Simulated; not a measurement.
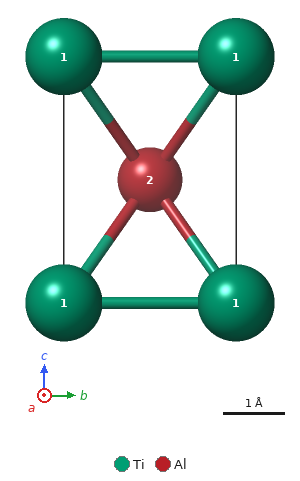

Energy scan for a crystal of TiAl (P4/mmm), in which the cell is strained in shear in the yz plane, with the atoms kept at their fractional coordinates. x, y and z are the Cartesian axes of the input. The picture shows the reference cell. A ball-and-stick model of the cell of the calculation, seen along the a axis.

Method: DFT PBEsol, scalar-relativistic, plane waves, PAW. Settings: plane-wave cutoff 420 eV; k-point mesh 16 × 16 × 12; occupations gaussian; smearing width 0.15 eV; no spin polarisation. Energies (free energies at the smearing named) are counted from the cell as listed in its source, which wasn't relaxed.

```
Ti Al
1.0
     2.83730    0.00000    0.00000
     0.00000    2.83730    0.00000
     0.00000    0.00000    4.05910
Ti Al
1 1
Direct
  0.00000 0.00000 0.00000
  0.50000 0.50000 0.50000
```

### What energies does the calculation give (the strain: −0.0200, −0.0150, −0.0100, −0.0050, 0.0000, 0.0025, 0.0050, 0.0075, 0.0100, 0.0125, 0.0150, 0.0175, 0.0200)?

```tsv
engineering shear strain	energy change (meV/atom)
−0.0200	2.18
−0.0150	1.23
−0.0100	0.55
−0.0050	0.14
0.0000	0.00
0.0025	0.03
0.0050	0.14
0.0075	0.31
0.0100	0.55
0.0125	0.85
0.0150	1.23
0.0175	1.67
0.0200	2.18
```

Points that are alike by symmetry were computed once.

The lowest computed point lies at the strain 0.00 (0.00 meV/atom). The unrelaxed reference is under a pressure of −3.9 GPa. The distortion takes the space group from P4/mmm to P2/m. At the strain −0.02 the cell of the drawing goes α 90.0° → 91.1°.

As a plot (hollow markers are points alike by symmetry):

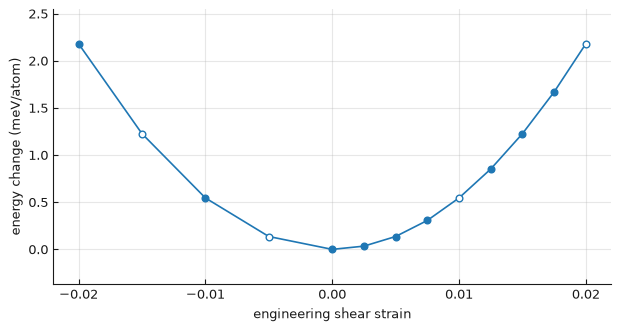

Time and hardware: 9 of the runs behind this (PBEsol single point; inputs of 2 atoms) took 5.1 to 46 s of wall time each (median 39 s), on one thread of Intel Xeon Platinum 8488C (Sapphire Rapids) or Intel Xeon at 2.5 GHz (Skylake/Cascade Lake). Launch command: `dft run input.yaml --threads 1 --pin off --max-ram 2560MiB --backend cpu --events-out ev --progress --plain --runs-dir out`. The hosts were shared, so the times are rough. The program was a development build.
